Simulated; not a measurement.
## Zn$_{12}$In$_{3}$Ga$_{4}$O$_{24}$: single-point calculation (part 2 of 2)

The same run, continued: Zn$_{12}$In$_{3}$Ga$_{4}$O$_{24}$ (defect cell, 43 atoms in the cell); DFT PBE, scalar-relativistic, plane waves, PAW, spin-polarised; cutoff 420 eV, 2×2×1 k-mesh, Gaussian smearing of 0.05 eV, collinear spins. The structure derives from a Materials Project entry.

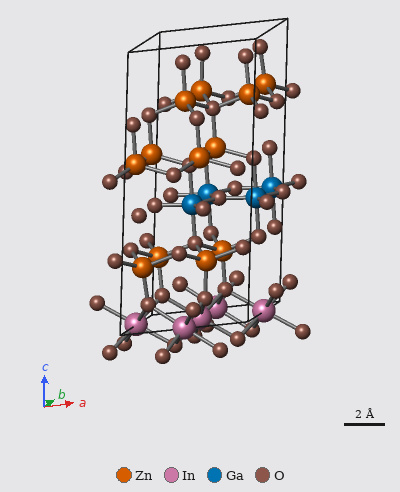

Figure 1. The input geometry (ball-and-stick view of the cell of the calculation, seen slightly off an axis; bonded neighbours outside the cell are drawn too). An atom can appear more than once, as a periodic image.

The program's output, continued
```
  k-point 0 ↑: bands = ["-12.3170", "-11.6537", "-11.6531", "-11.6439", "-11.0554", "-10.8895", "-10.7293", "-10.6421", "-10.6400", "-10.6298", "-10.5947", "-10.5844", "-10.5501", "-10.4383", "-10.4041", "-10.3831", "-10.3734", "-10.3324", "-10.2788", "-10.2655", "-10.2640", "-10.1472", "-10.1408", "-9.8761", "-7.1502", "-7.1499", "-6.9218", "-6.9186", "-6.8982", "-6.8504", "-6.8498", "-6.8188", "-6.7548", "-6.7543", "-6.7320", "-6.7218", "-6.7197", "-6.6988", "-6.6491", "-6.6426",
      "-6.4540", "-6.4536", "-6.4391", "-6.2698", "-5.8034", "-5.8032", "-5.7707", "-5.7412", "-5.6375", "-5.6343", "-5.6341", "-5.5053", "-5.5044", "-5.4478", "-5.4469", "-5.3673", "-5.0689", "-5.0681", "-4.7998", "-0.5998", "-0.5729", "-0.5670", "0.8830", "1.0287", "1.0509", "1.0797", "1.1070", "1.1228", "1.1789", "1.2183", "1.2528", "1.2573", "1.2832", "1.2942", "1.3288", "1.3436", "1.3468", "1.3590", "1.4055", "1.4996",
      "1.5026", "1.5129", "1.5442", "1.5511", "1.5577", "1.6198", "1.6281", "1.6293", "1.6601", "1.6675", "1.6788", "1.6859", "1.7725", "1.7735", "1.7849", "1.7869", "1.7944", "1.7994", "1.9690", "1.9925", "1.9983", "2.0438", "2.0806", "2.1178", "2.1226", "2.1733", "2.1793", "2.2070", "2.2125", "2.2338", "2.2391", "2.2418", "2.2585", "2.2684", "2.3433", "2.3478", "2.3613", "2.3617", "2.3827", "2.3865",
      "2.4153", "2.4185", "2.4258", "2.4682", "2.4811", "2.4892", "2.5378", "2.5534", "2.5679", "2.6358", "2.7504", "2.7505", "2.7530", "2.7849", "2.8205", "3.0336", "3.2335", "3.2622", "3.3918", "3.4605", "3.4685", "3.7166", "3.8373", "3.8385", "3.8992", "3.9094", "4.0251", "4.1458", "4.2775", "4.2908", "4.3798", "4.4321", "4.4737", "4.5910", "4.6086", "4.7058", "4.7429", "4.7578", "4.7693", "4.8419",
      "4.8781", "4.9544", "5.0780", "5.1215", "5.1689", "5.2366", "5.2456", "5.2722", "5.3929", "5.3989", "5.5355", "5.5676", "5.5899", "5.5939", "5.6847", "5.6983", "5.7384", "5.7635", "5.8995", "5.9034", "6.0006", "6.0046", "6.0140", "6.1044", "6.1056", "6.1351", "6.1922", "6.2823", "6.2825", "6.4620", "6.4624", "7.8208", "9.6439", "9.8677", "11.3931", "11.7049", "11.8241", "11.8591", "11.8666", "12.3319",
      "12.3568", "12.4545", "12.5942", "12.5961", "12.7830", "13.0275", "13.0657"]
  k-point 1 ↑: bands = ["-12.0089", "-11.9970", "-11.6585", "-11.6525", "-10.8808", "-10.7641", "-10.7172", "-10.6761", "-10.6557", "-10.6117", "-10.6031", "-10.5724", "-10.5049", "-10.4988", "-10.4436", "-10.4251", "-10.4035", "-10.3574", "-10.3329", "-10.2775", "-10.2289", "-10.1520", "-10.1482", "-10.0280", "-7.0503", "-7.0267", "-7.0208", "-7.0092", "-6.9484", "-6.9390", "-6.8395", "-6.8241", "-6.7964", "-6.7669", "-6.7554", "-6.7520", "-6.7452", "-6.7413", "-6.7235", "-6.7126",
      "-6.3438", "-6.3331", "-6.2909", "-6.2664", "-5.7306", "-5.7221", "-5.6345", "-5.5837", "-5.5811", "-5.5807", "-5.5664", "-5.5415", "-5.5384", "-5.4637", "-5.3697", "-5.3523", "-5.3385", "-5.2719", "-4.9769", "-0.1869", "-0.1605", "0.5996", "0.6146", "0.9648", "0.9875", "1.0430", "1.0613", "1.0989", "1.1171", "1.1341", "1.1753", "1.2070", "1.2745", "1.3022", "1.3562", "1.3701", "1.3875", "1.4109", "1.4228", "1.4457",
      "1.4491", "1.4557", "1.4636", "1.5071", "1.5151", "1.5314", "1.5397", "1.5606", "1.5957", "1.6300", "1.6333", "1.6818", "1.7317", "1.7490", "1.7547", "1.7902", "1.8044", "1.8548", "1.8693", "1.8736", "1.9648", "2.0078", "2.0415", "2.0663", "2.0939", "2.1433", "2.1493", "2.1662", "2.1762", "2.1901", "2.1935", "2.2341", "2.2424", "2.2646", "2.2804", "2.2863", "2.3036", "2.3304", "2.3513", "2.3760",
      "2.3930", "2.4158", "2.4294", "2.4469", "2.4749", "2.5071", "2.5104", "2.5522", "2.7742", "2.8490", "2.9661", "3.1062", "3.1834", "3.2182", "3.2558", "3.2745", "3.3099", "3.4471", "3.4722", "3.4820", "3.4958", "3.5116", "3.6634", "3.7018", "3.7813", "3.8196", "3.8632", "3.9729", "4.0951", "4.1699", "4.2399", "4.2983", "4.3727", "4.4236", "4.5560", "4.5776", "4.6338", "4.6965", "4.8074", "4.8369",
      "4.8771", "4.8962", "4.9848", "5.0062", "5.0323", "5.0664", "5.0997", "5.1813", "5.2815", "5.3658", "5.4080", "5.4276", "5.4916", "5.5767", "5.5893", "5.6117", "5.6550", "5.6777", "5.7020", "5.7937", "5.8180", "5.8533", "5.8821", "5.9259", "6.0162", "6.0506", "6.0738", "6.0913", "6.1371", "6.1641", "6.2797", "10.1314", "10.1807", "10.8070", "10.9570", "11.0999", "11.4100", "12.4279", "12.4662", "12.6124",
      "12.6220", "12.7207", "12.7823", "12.8642", "12.9955", "13.0233", "13.4393"]
  k-point 2 ↑: bands = ["-12.0091", "-11.9968", "-11.6588", "-11.6522", "-10.8782", "-10.7652", "-10.7175", "-10.6760", "-10.6562", "-10.6117", "-10.6036", "-10.5722", "-10.5052", "-10.5014", "-10.4429", "-10.4277", "-10.4035", "-10.3572", "-10.3317", "-10.2750", "-10.2285", "-10.1522", "-10.1482", "-10.0278", "-7.0505", "-7.0268", "-7.0206", "-7.0091", "-6.9484", "-6.9391", "-6.8397", "-6.8239", "-6.7963", "-6.7667", "-6.7557", "-6.7520", "-6.7452", "-6.7416", "-6.7233", "-6.7126",
      "-6.3436", "-6.3332", "-6.2908", "-6.2665", "-5.7298", "-5.7214", "-5.6343", "-5.5833", "-5.5818", "-5.5816", "-5.5662", "-5.5423", "-5.5379", "-5.4634", "-5.3706", "-5.3530", "-5.3385", "-5.2719", "-4.9759", "-0.1864", "-0.1605", "0.6000", "0.6136", "0.9661", "0.9857", "1.0424", "1.0617", "1.0992", "1.1170", "1.1340", "1.1748", "1.2073", "1.2742", "1.3015", "1.3565", "1.3707", "1.3884", "1.4115", "1.4210", "1.4456",
      "1.4497", "1.4549", "1.4637", "1.5087", "1.5154", "1.5314", "1.5392", "1.5610", "1.5951", "1.6305", "1.6346", "1.6830", "1.7317", "1.7490", "1.7552", "1.7904", "1.8050", "1.8540", "1.8694", "1.8742", "1.9644", "2.0085", "2.0412", "2.0659", "2.0943", "2.1428", "2.1493", "2.1655", "2.1765", "2.1902", "2.1925", "2.2345", "2.2420", "2.2645", "2.2801", "2.2867", "2.3038", "2.3298", "2.3512", "2.3760",
      "2.3931", "2.4156", "2.4293", "2.4464", "2.4753", "2.5070", "2.5104", "2.5515", "2.7738", "2.8488", "2.9664", "3.1070", "3.1818", "3.2186", "3.2555", "3.2747", "3.3078", "3.4471", "3.4720", "3.4821", "3.4946", "3.5119", "3.6630", "3.7012", "3.7800", "3.8213", "3.8638", "3.9732", "4.0941", "4.1713", "4.2398", "4.3004", "4.3729", "4.4245", "4.5571", "4.5780", "4.6351", "4.6949", "4.8078", "4.8369",
      "4.8770", "4.8954", "4.9844", "5.0078", "5.0299", "5.0649", "5.1008", "5.1819", "5.2799", "5.3645", "5.4108", "5.4283", "5.4914", "5.5761", "5.5885", "5.6120", "5.6551", "5.6779", "5.7018", "5.7941", "5.8190", "5.8530", "5.8823", "5.9249", "6.0168", "6.0509", "6.0730", "6.0905", "6.1379", "6.1638", "6.2815", "10.1313", "10.1808", "10.8072", "10.9569", "11.0989", "11.4105", "12.4275", "12.4655", "12.6125",
      "12.6217", "12.7212", "12.7827", "12.8628", "12.9951", "13.0251", "13.4392"]
  k-point 3 ↓: bands = ["-12.0013", "-11.9933", "-11.6535", "-11.6496", "-10.6802", "-10.6775", "-10.6321", "-10.5915", "-10.5842", "-10.5811", "-10.4185", "-10.3994", "-10.3754", "-10.3540", "-10.2293", "-10.2229", "-10.1202", "-10.1165", "-10.0502", "-9.9087", "-9.8819", "-9.8616", "-9.8227", "-9.6649", "-7.0482", "-7.0263", "-7.0237", "-7.0104", "-6.9457", "-6.9401", "-6.8389", "-6.8242", "-6.7975", "-6.7700", "-6.7547", "-6.7502", "-6.7397", "-6.7381", "-6.7265", "-6.7160",
      "-6.3426", "-6.3334", "-6.2842", "-6.2684", "-5.7290", "-5.7226", "-5.6353", "-5.5852", "-5.5837", "-5.5827", "-5.5675", "-5.5401", "-5.5328", "-5.4634", "-5.3521", "-5.3284", "-5.2822", "-5.2281", "-4.9215", "-0.1781", "-0.1614", "0.6068", "0.6171", "1.0272", "1.0532", "1.0605", "1.0785", "1.1411", "1.1503", "1.1788", "1.2202", "1.2491", "1.3330", "1.3673", "1.3791", "1.3862", "1.4092", "1.4361", "1.4449", "1.4468",
      "1.4673", "1.4827", "1.4988", "1.5248", "1.5275", "1.5597", "1.5756", "1.5968", "1.5999", "1.6564", "1.6886", "1.7249", "1.7582", "1.7864", "1.7872", "1.8411", "1.8655", "1.8884", "1.9423", "1.9619", "1.9940", "2.0620", "2.1014", "2.1064", "2.1273", "2.1345", "2.1730", "2.1827", "2.2016", "2.2142", "2.2213", "2.2426", "2.2922", "2.2930", "2.3091", "2.3146", "2.3391", "2.3439", "2.3602", "2.3985",
      "2.4076", "2.4437", "2.4479", "2.5108", "2.5232", "2.5470", "2.5627", "2.5875", "2.8009", "2.9350", "3.0581", "3.0825", "3.1018", "3.2336", "3.2508", "3.2905", "3.3122", "3.5252", "3.5265", "3.5445", "3.6505", "3.6610", "3.7179", "3.8141", "3.8661", "4.0242", "4.0611", "4.1222", "4.1440", "4.3102", "4.3693", "4.4403", "4.5030", "4.5996", "4.6509", "4.7133", "4.8118", "4.8467", "4.8727", "4.9573",
      "5.0234", "5.0417", "5.0997", "5.1520", "5.2262", "5.3956", "5.3978", "5.4667", "5.4914", "5.5269", "5.5738", "5.6116", "5.7615", "5.7780", "5.8252", "5.8319", "5.8503", "5.8788", "5.9308", "5.9603", "6.0246", "6.0635", "6.1210", "6.1784", "6.2084", "6.2333", "6.2480", "6.4125", "6.5819", "6.5952", "6.8035", "10.1821", "10.2080", "10.8103", "11.0267", "11.2784", "11.5162", "12.3870", "12.4347", "12.6333",
      "12.6355", "12.8274", "12.8910", "12.9059", "13.0018", "13.0649", "13.4688"]
--- Löwdin populations: 43 sites ---
  site symbol       q [e]    m [muB]
     0     Zn     10.5346     0.0205
     1     Zn     10.5353     0.0201
     2     Zn     10.5354     0.0201
     3     Zn     10.5568     0.0044
     4     Zn     10.5329     0.0013
     5     Zn     10.5101     0.0174
     6     Zn     10.5097     0.0176
     7     Zn     10.5100     0.0174
     8     Zn     10.5495     0.0020
     9     Zn     10.5493     0.0022
    10     Zn     10.5493     0.0022
    11     Zn     10.5504     0.0023
    12     In     11.8672    -0.0359
    13     In     11.8676    -0.0359
    14     In     11.8676    -0.0359
    15     Ga     12.0825    -0.0020
    16     Ga     12.0835    -0.0013
    17     Ga     12.0834    -0.0013
    18     Ga     12.0836    -0.0012
    19      O      7.2114     0.0443
    20      O      7.2117     0.0458
    21      O      7.2117     0.0458
    22      O      7.1920     0.0812
    23      O      7.0263     0.0564
    24      O      7.0348     0.0233
    25      O      7.0350     0.0230
    26      O      7.0337     0.0234
    27      O      7.0585     0.0075
    28      O      7.0567     0.0084
    29      O      7.0569     0.0084
    30      O      7.0568     0.0040
    31      O      6.6952     0.0003
    32      O      6.6941     0.0037
    33      O      6.6942     0.0036
    34      O      6.6943     0.0019
    35      O      6.8774    -0.0052
    36      O      6.7393     0.4586
    37      O      6.7385     0.4608
    38      O      6.7395     0.4582
    39      O      6.7582     0.4247
    40      O      6.7589     0.4233
    41      O      6.7590     0.4226
    42      O      6.8770     0.0019
  spilling = 0.006412 (of n_electrons = 379.000000)
--- Band densities, each state counted as filled ---
  window                                       electrons  max residual (eV)  cut levels
  e_range: [-0.25, 0.25]             0.500000 + 4.250000             1.9e-6           0
  e_range: [-1.2, 0]               22.000000 + 22.250000             2.2e-6           0
  e_range: [0, 1.2]                  0.000000 + 3.250000             1.3e-6           0
```

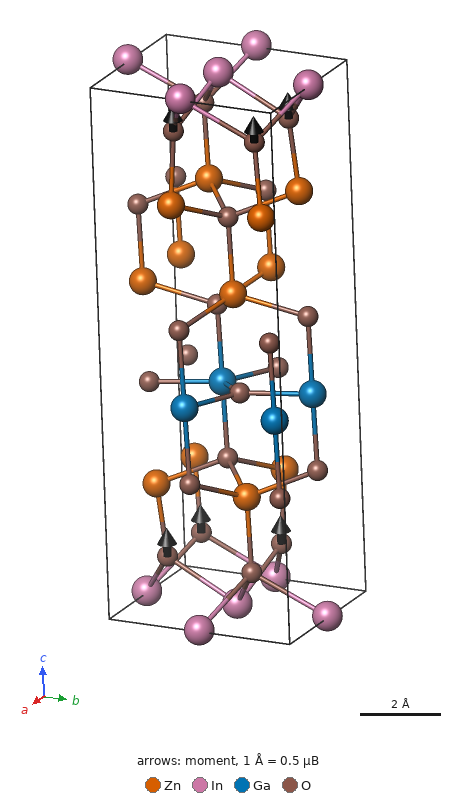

Figure 2. Magnetic moments of the sites as black arrows (ball-and-stick view of the cell of the calculation, seen slightly off an axis); small moments hardly show. The run is collinear, so the axis drawn is arbitrary. Site moments: O37, O38, O39 (0.38 μB); O40, O41, O42 (0.35 μB); O23 (0.07 μB). They are counted near the atoms and needn't add up to the moment of the cell. Atoms are counted from 1 in the order of the input.

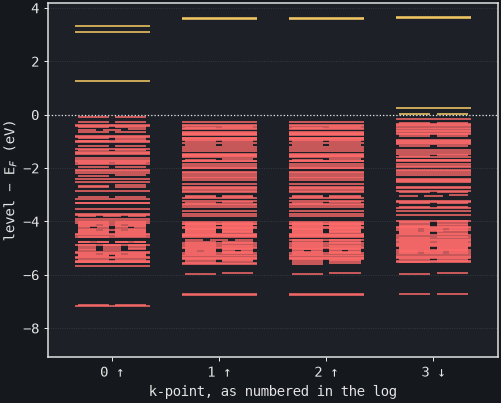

Figure 3. Kohn–Sham levels near the Fermi level (dotted) at the few k-points that the log prints; levels within 0.02 eV of each other stand side by side. The system is metallic on the full mesh.

Key numbers

```csv
quantity,value
outcome,converged
electrons treated,379
free energy,−85373.0850 eV
Fermi energy,6.557 eV
gap on the k-point mesh,none (metallic)
net moment of the cell,3.00 μB
integrated absolute moment,3.34 μB
largest force (length of the vector),0.025 eV/Å
wall time,1.7 min (CPU time 6.9 min)
peak memory,3.1 GiB
```

Notes on the run: the state was not tested for a lower one. The k-point mesh is coarse for a cell of this size, so the results may not be converged.

Hardware used: 4 threads of Arm Neoverse V1. The host was shared, and the program was a development build.
